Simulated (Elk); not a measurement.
Here is a crystal structure:

```xyz
2
Lattice="3.6515 0.0183 0.0000 -1.8099 3.1532 0.0000 0.0000 0.0000 5.7474" Properties=species:S:1:pos:R:3 pbc="T T T"
Y     0.0105    2.1082    1.4368
Y     1.8310    1.0632    4.3106
```

**Say what kind of structure these coordinates give.**

The element is yttrium. Strictly the space group is P2_1/m (No. 11, within 0.01 Å). It is a distorted form of a primitive hexagonal structure, space group P6_3/mmc (No. 194) within 0.25 Å: hexagonal close-packed (Mg type). The cell holds two atoms. Each Y atom is coordinated by twelve Y in an anticuboctahedral arrangement at 3.56 to 3.67 Å. The bonds build a three-dimensional framework.

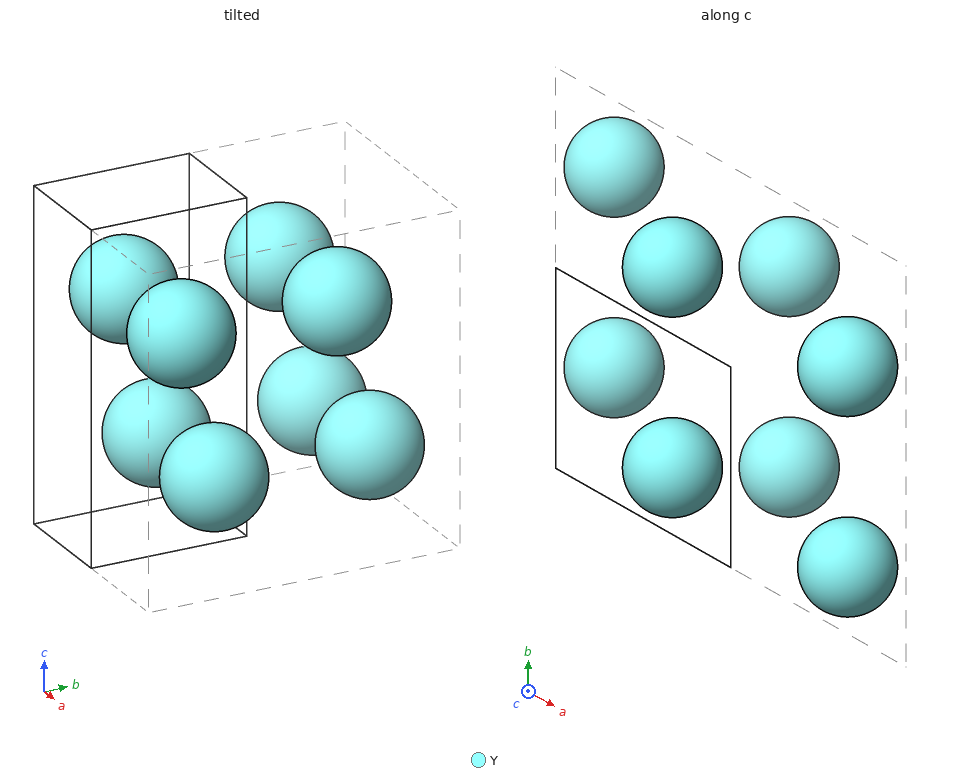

This spheres-only model is shown slightly off an axis and along the c axis. The solid frame is a single unit cell within a 2×2×1 block.

The cell started as a structure as deposited in the Crystallography Open Database. The cell was then strained or its atoms displaced on purpose. It was run through Elk as a DFT input.

Cost: the Elk run behind this (2 atoms in its input) needed 1.9 min of wall time on one thread (processor not recorded).
